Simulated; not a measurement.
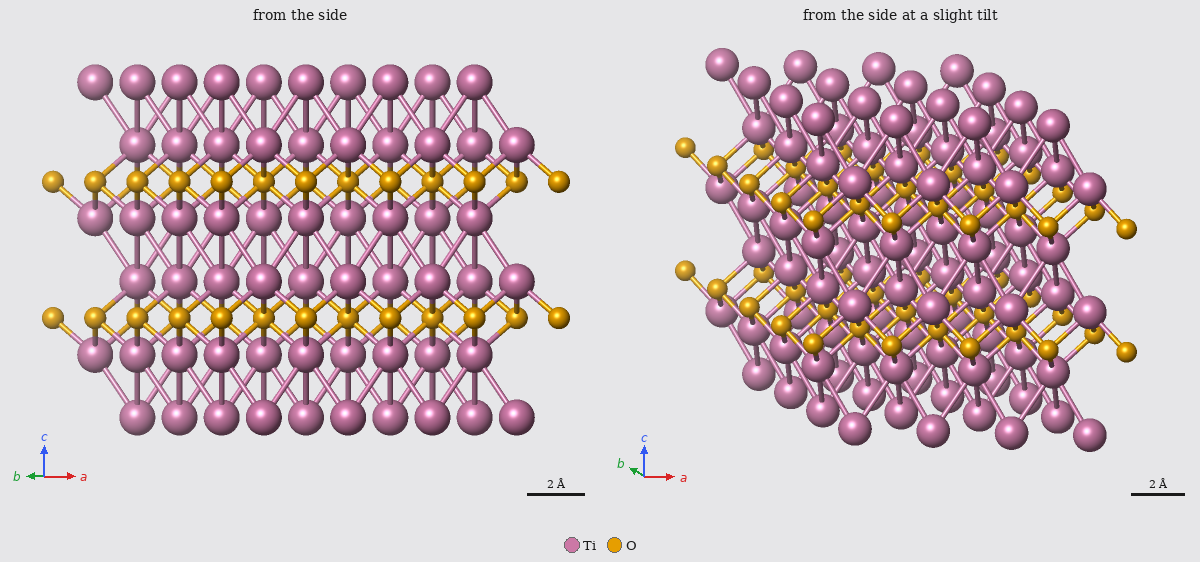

A ball-and-stick picture of a periodic slab, seen from the side and from the side at a slight tilt. The surface normal points up in side views; the vacuum is left out. 4×4 cells are drawn in the plane, with atoms at the edges repeated.

The cell holds 6 Ti, 2 O. The slab was cut from bulk Ti2O (P-3m1).

### What is exposed at the top and at the bottom?

The top face ends in Ti, the bottom face in Ti. The two faces are alike.

### How far does the slab extend along the normal?

About 12 Å from the lowest to the highest atom.

### What is the stacking of atomic planes, top to bottom?

Eight planes: Ti / Ti / O / Ti / Ti / O / Ti / Ti.

### Index the surface.

(0 0 1).

The structure comes from a structure as deposited in the Crystallography Open Database, from which, or from its relaxed cell, a slab was cut. The atoms were relaxed in a fixed cell with the program, DFT PBE, scalar-relativistic, plane waves, PAW.

The PBE relaxation behind this (8 atoms in its input) took 2.2 min on one thread of Arm Neoverse V2, with a peak memory of 0.46 GiB. Command: `dft run input.yaml --threads 1 --pin off --max-ram 2560MiB --backend cpu --events-out ev --progress --plain --runs-dir out`. The host was shared, and the program was a development build.
